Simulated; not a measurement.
Consider Zr.

```
CELL_PARAMETERS angstrom
4.52645 0.00000 0.00000
0.00000 4.52645 0.00000
0.00000 0.00000 4.52645
ATOMIC_POSITIONS crystal
Zr 0.00000 0.50000 0.50000
Zr 0.50000 0.00000 0.50000
Zr 0.50000 0.50000 0.00000
Zr 0.00000 0.00000 0.00000
```

Space group Fm-3m; a cell that goes back to a database of computed crystals (as listed there, or changed since), not necessarily the ambient phase.

Level of theory: DFT PBE, scalar-relativistic, plane waves, PAW.

> Predict the valence pseudo-density and electron localisation function between the atoms.

Zr–Zr (3.20 Å): ρ is about 0.17 e/Å³ halfway; the ELF is about 0.20 at the midpoint; no shared electron pair shows on this line.

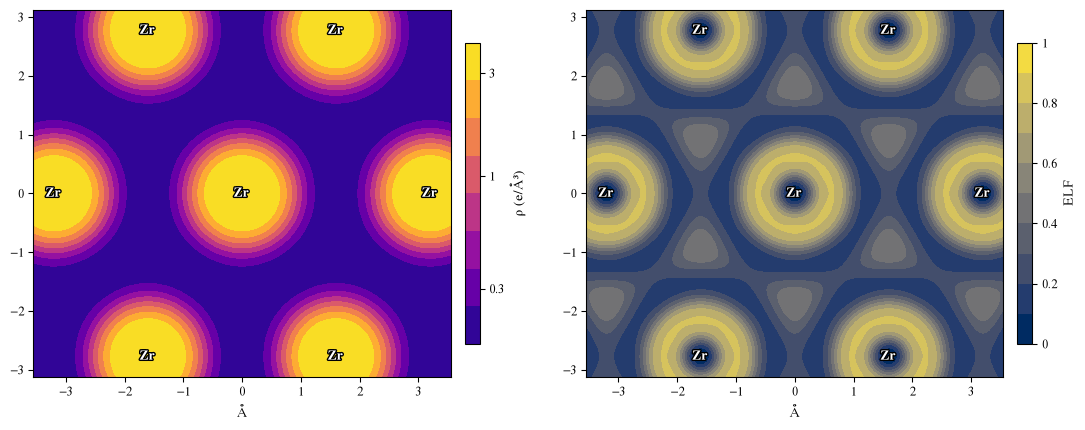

Computed valence pseudo-density and electron localisation function on the (111) plane of the conventional cell, in this order. 

Run time: the PBE cell relaxation behind this (4 atoms in its input) took 8.1 s (wall time) on one thread of Intel Xeon 6975P-C (Granite Rapids), with a peak memory of 0.45 GiB. The host was shared with other jobs. The program was a development build.
